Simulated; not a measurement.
**Run report: Nb$_{2}$C, single-point calculation**

The run: single-point calculation of Nb$_{2}$C (P-3m1, 3 atoms in the cell). Method and program: DFT r2SCAN, scalar-relativistic, plane waves, PAW, no spin polarisation.

The structure derives from a Materials Project entry. It belongs to a series of runs on one base structure; here: the same crystal in its conventional cell. Figures and captions count atoms from 1; the log counts them from 0 in places.

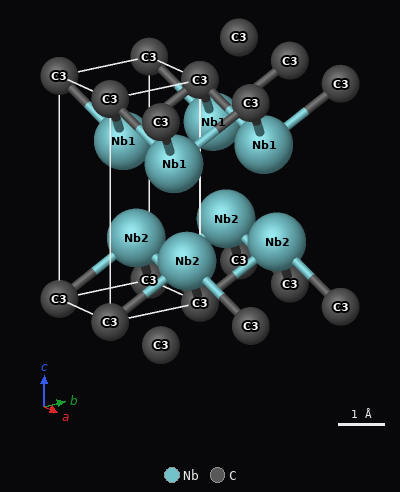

**Figure 1.** The structure (ball-and-stick view of the cell of the calculation, repeated 2 × 2 × 1, seen slightly off an axis; atoms are numbered from 1 in the order of the input). Near neighbours in the crystal (not all of them lie inside the picture): Nb has 3 C at 2.20 Å; C has 6 Nb at 2.20 Å.

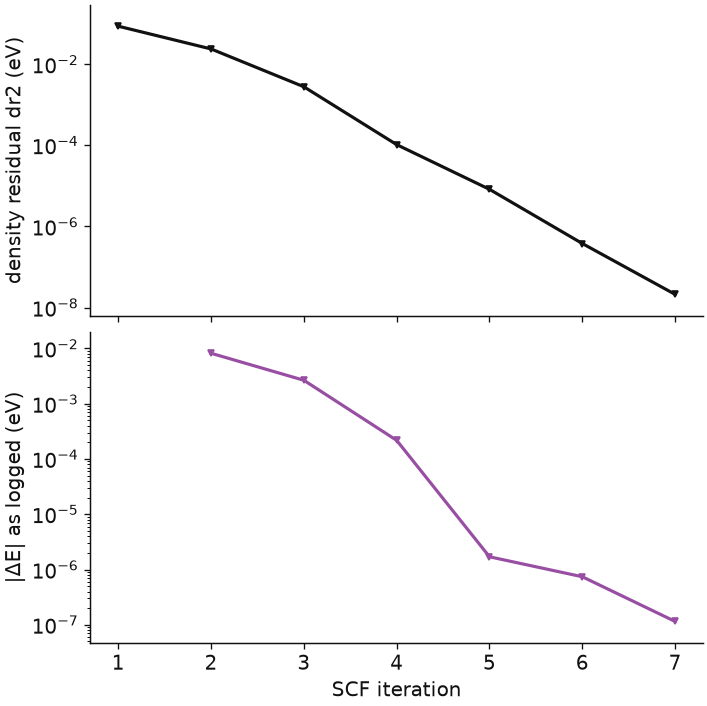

**Figure 2.** Convergence of the self-consistent field: density residual dr2 and size of the energy change against the SCF iteration. The residual falls at every step.

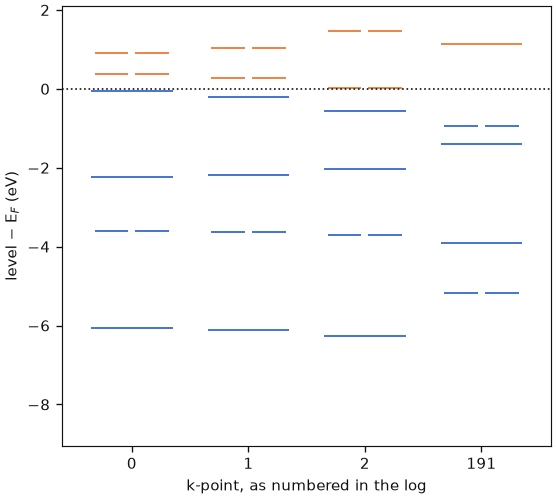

**Figure 3.** Kohn–Sham levels near the Fermi level (dotted) at the few k-points that the log prints; levels within 0.02 eV of each other stand side by side. The system is metallic on the full mesh.

The input that produced these results follows, with the program's output.

Input:
```yaml
crystal:
  lattice:
    - [3.1331134239, 0.0, 0.0]
    - [-1.5665567119, 2.713355818, 0.0]
    - [0.0, 0.0, 4.9829528775]
  atoms:
    - { symbol: Nb, position: [0.6666666667, 0.3333333333, 0.7495909433] }
    - { symbol: Nb, position: [0.3333333333, 0.6666666667, 0.2504090567] }
    - { symbol: C, position: [0.0, 0.0, 0.0] }
basis:
  ecutwfc: 500
kpoints:
  mp_grid: { grid: [15, 15, 8] }
hamiltonian:
  xc: r2scan
scf:
  occupations: { method: gaussian, width: 0.1 }
output:
  forces: true
  stress: true
  eigenvalues: true
```

Command:
```bash
dft run input.yaml --threads 1 --pin off --max-ram 1331MiB --backend cpu --events-out ev --progress --plain --runs-dir out
```

The program's output:
```
Engine: dft, aarch64-unknown-linux-gnu
Pseudopotentials: kind: paw
Pseudopotential: Nb, paw, valence charge 13, recommended cutoff 500 eV (meta_gga), Nb.paw
Pseudopotential: C, paw, valence charge 4, recommended cutoff 500 eV (meta_gga), C.paw
Functional definition: r2SCAN
  parameter k0 = 0.174
  parameter k1 = 0.065
  parameter a1 = 4.9479
  exchange = r2scan_x(k0 = k0, k1 = k1, a1 = a1)
  correlation = r2scan_c
Crystal: 3 atoms, lattice volume = 42.361 Å³
Basis set: ecut = 500 eV, 1087 PW (Γ), exchange–correlation on 96×96×160 points (64 copies of the dense FFT grid, shifted against one another)
Bands: 19, of which v1, the nominal top of the filled ones, is band 15 counted from 1 (14 counted from 0)
Symmetry: 12 space group operations
Space group: P-3m1 (ITA 164), of the structure as read, at distance tolerance 3.5e-5 Å
k-points: 192 of 1800
Non-local potential: Nb, projectors of the file, l = 0: 3, l = 1: 2, l = 2: 2, l = 3: 1
Non-local potential: C, projectors of the file, l = 0: 2, l = 1: 2, l = 2: 1
PAW form: soft (Blöchl's): semilocal exchange-correlation on the pseudo side does not see the compensation charge
PAW frozen core: Nb, regenerated for the run's functional (the file was generated under x = pbe(κ = 0.804, μ = 0.2195149727645171), c = pbe(β = 0.06672455060314922))
PAW frozen core: C, regenerated for the run's functional (the file was generated under x = pbe(κ = 0.804, μ = 0.2195149727645171), c = pbe(β = 0.06672455060314922))
PAW one-centre angular grid: Nb, 590 points (default); XC on 160 Gauss nodes
PAW one-centre angular grid: C, 302 points (default); XC on 239 of its mesh's 2573 points in the sphere
Initial density: superposition of atomic densities (neutral atoms: chi_scale 0, normalization atom), corrected by the library's trained network
Initial wavefunctions: pseudopotential atomic-orbital guess
Functional: x = r2scan, c = r2scan; τ floored in thin density (d = 2e-4 eV/Å³)
SCF iter   1: F=—  HF=-9380.666035 eV  |F-HF|=—  |Δ(HF+E_count)|=         —  Δρ=1.37e-2  dr2=8.67e-2  dr2_τ=1.70e-1  ethr=1.77e-3  ⟨swp⟩=5.2  Hψ=16886  notcnv=0
preconditioner: auto → Kerker (q_TF=auto, 2.576 Å⁻¹)  [metal: Δε(μ)=0.030 eV  Ē_g=6.690 eV  σ=0.100 eV  W_gap=0.17  n_scr=10 (ndim 8)  ℏωp=21.3 eV  f_vac=0.000  D(μ)=0.72/eV (n_scr^D=2)]
SCF iter   2: F=—  HF=-9380.674200 eV  |F-HF|=—  |Δ(HF+E_count)|=   8.16e-3  Δρ=7.25e-3  dr2=2.38e-2  dr2_τ=1.60e-3  ethr=2.89e-4  ⟨swp⟩=2.0  Hψ=7299  notcnv=0
SCF iter   3: F=—  HF=-9380.671555 eV  |F-HF|=—  |Δ(HF+E_count)|=   2.65e-3  Δρ=1.86e-3  dr2=2.78e-3  dr2_τ=1.00e-4  ethr=7.94e-5  ⟨swp⟩=2.7  Hψ=5929  notcnv=0
SCF iter   4: F=—  HF=-9380.671338 eV  |F-HF|=—  |Δ(HF+E_count)|=   2.17e-4  Δρ=4.02e-4  dr2=1.04e-4  dr2_τ=5.54e-6  ethr=9.26e-6  ⟨swp⟩=2.0  Hψ=4748  notcnv=0
SCF iter   5: F=—  HF=-9380.671336 eV  |F-HF|=—  |Δ(HF+E_count)|=   1.70e-6  Δρ=9.39e-5  dr2=8.22e-6  dr2_τ=5.78e-7  ethr=3.46e-7  ⟨swp⟩=2.0  Hψ=4992  notcnv=0
SCF iter   6: F=—  HF=-9380.671336 eV  |F-HF|=—  |Δ(HF+E_count)|=   7.40e-7  Δρ=2.80e-5  dr2=3.79e-7  dr2_τ=2.19e-8  ethr=2.74e-8  ⟨swp⟩=2.0  Hψ=4987  notcnv=0
SCF iter   7: F=-9380.671336 eV  HF=-9380.671336 eV  |F-HF|=3.16e-9  |Δ(HF+E_count)|=   1.15e-7  Δρ=6.51e-6  dr2=2.11e-8  dr2_τ=1.51e-9  ethr=3.33e-10  ⟨swp⟩=5.7  Hψ=15813  notcnv=0
SCF 1 converged in 7 iterations: F = -9380.671336 eV  dr2 = 2.11e-8
  greatest PAW one-centre occupation: 1.000 electrons in one spin orbital (limit 2), on the Nb atom at site 1 (counted from 0), in its partial waves of l = 0
SCF converged after 7 iterations
Free energy (F): -9380.671336 eV
Harris-Foulkes:  -9380.671336 eV  (|F-HF|=3.16e-9)
Internal energy: -9380.667303 eV  (E = F + TS)
E sigma→0 (E₀):  -9380.669319 eV
Entropy (-TS):   -0.004033 eV (-1.344 meV/atom)
Fermi energy:    17.065199 eV
--- Per-component energies (eV) ---
  E_band       = -159.062778
  E_kinetic    = 874.881841
  E_local      = -1506.541914  (includes V_loc(G=0)·N_el)
  E_nonlocal   = 260.763648
  E_hartree    = 469.412934
  E_xc         = -387.775938
  E_vxc        = -539.519017  (∫ρ·V_xc dr)
  E_paw        = -6279.317470  (= ΣΔE_a)
  E_vpaw       = -220.223547  (= ΣTr[D̂ρ^β])
  E_aug_tail   = 0.000010  (compensation charges beyond the density's cutoff)
  E_vtau       = 32.750797  (kinetic-family band-sum trace: ∫τ·v_τ [+ j·A + Jᵃ·Aᵃ] dr)
  E_ewald      = -2811.680778
  E_core_change = -0.409635  (= ΣΔE_core)
  E_smearing   = -0.004033  (= −TS)
  E_closure    = -0.000000  (closes the sum)
  Σ components = -9380.671336   (vs F -9380.671336, Δ=0.00e0)
--- Forces (eV/Å), atoms counted from 1 ---
  atom   1  Nb     0.00000000    -0.00000000    -0.00103769
  atom   2  Nb     0.00000000     0.00000000     0.00103769
  atom   3  C      0.00000000    -0.00000000     0.00000000
  max |Σ_I F_I| component: 1.85e-17 eV/Å
--- Stress (GPa, compression-positive) ---
        0.006069       0.000000      -0.000000
        0.000000       0.006069       0.000000
       -0.000000       0.000000      -0.000474
  P = ⅓ Tr σ = 0.0039 GPa (0.039 kbar)
--- Band table (eV; the first three rows and the last of 192) ---
  k-point 0: bands = ["-39.7510", "-39.5994", "-15.5783", "-14.7646", "-14.7646", "-14.6450", "-14.6450", "-14.5628", "4.5674", "11.0158", "13.4761", "13.4761", "14.8279", "17.0214", "17.4504", "17.4504", "17.9745", "17.9745", "19.2199"]
  k-point 1: bands = ["-39.7454", "-39.6052", "-15.5425", "-14.7601", "-14.7601", "-14.6496", "-14.6496", "-14.6035", "4.6146", "10.9554", "13.4378", "13.4378", "14.8791", "16.8613", "17.3461", "17.3461", "18.0954", "18.0954", "19.4199"]
  k-point 2: bands = ["-39.7292", "-39.6218", "-15.4400", "-14.7473", "-14.7473", "-14.7178", "-14.6625", "-14.6625", "4.7321", "10.8025", "13.3514", "13.3514", "15.0377", "16.5060", "17.0981", "17.0981", "18.5220", "18.5220", "19.7992"]
  k-point 191: bands = ["-39.5825", "-39.5825", "-15.3557", "-15.3557", "-15.2417", "-15.1652", "-14.7295", "-14.7295", "5.7218", "11.8892", "11.8892", "13.1506", "15.6573", "16.1300", "16.1300", "18.2054", "19.2138", "19.2138", "21.7521"]
```

Results in brief:

- outcome: converged
- space group (tolerance 0.01 Å): P-3m1 (164)
- electrons treated: 30
- free energy: −9380.6713 eV
- Fermi energy: 17.065 eV
- gap on the k-point mesh: none (metallic)
- pressure: 0.00 GPa
- largest force (length of the vector): 0.001 eV/Å
- hardware: 1 thread of an Arm (aarch64) CPU, shared host
- wall time: 16 s
- peak memory: 0.58 GiB
